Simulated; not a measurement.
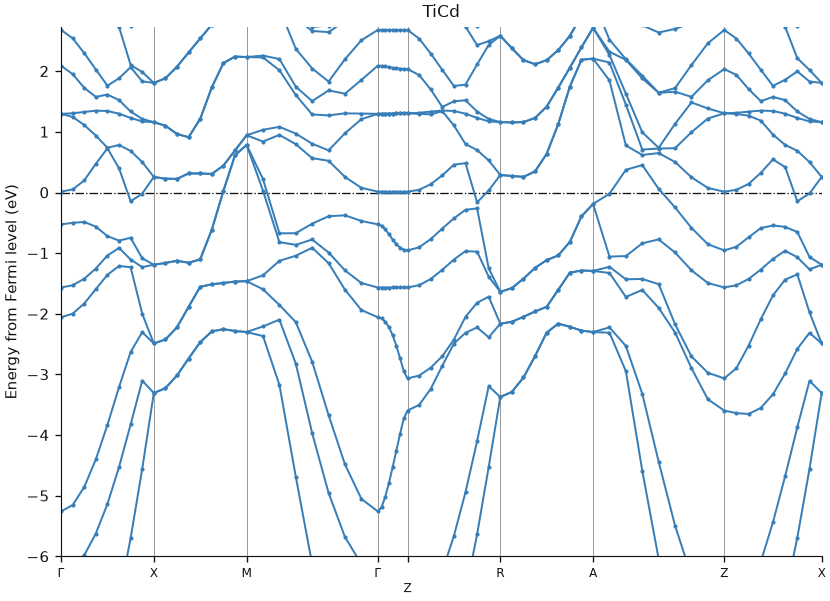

Band structure. Energies are counted from the Fermi level. The path runs straight from each named point to the next.

Which Bravais lattice do the labels of the path belong to?

A primitive tetragonal lattice: the path Γ–X–M–Γ–Z–R–A–Z–X runs through the special points of its Brillouin zone.

System: TiCd, space group P4/nmm (No. 129), 4 atoms in the cell.

DFT, r2SCAN, all-electron LAPW, scalar-relativistic, no spin polarisation, 13×13×4 k mesh, Fermi-Dirac smearing of 0.03 eV.

Metal, semiconductor or insulator?

A metal: 3 bands cross the Fermi level along this path.

By band count a gap could open at this filling. What closes it?

The last band that the electron count would fill rises to 0.78 eV above the Fermi level at M, leaving holes there, and the next band dips to 0.16 eV below it between Z and R, holding electrons: an overlap of 0.95 eV.

Which levels at A lie nearest to the Fermi level?

At A the nearest levels lie 0.19 eV below and 2.21 eV above the Fermi level.

Run time: the run behind this (4 atoms in its input) took 97 s on one thread (processor not recorded). The program was a development build.
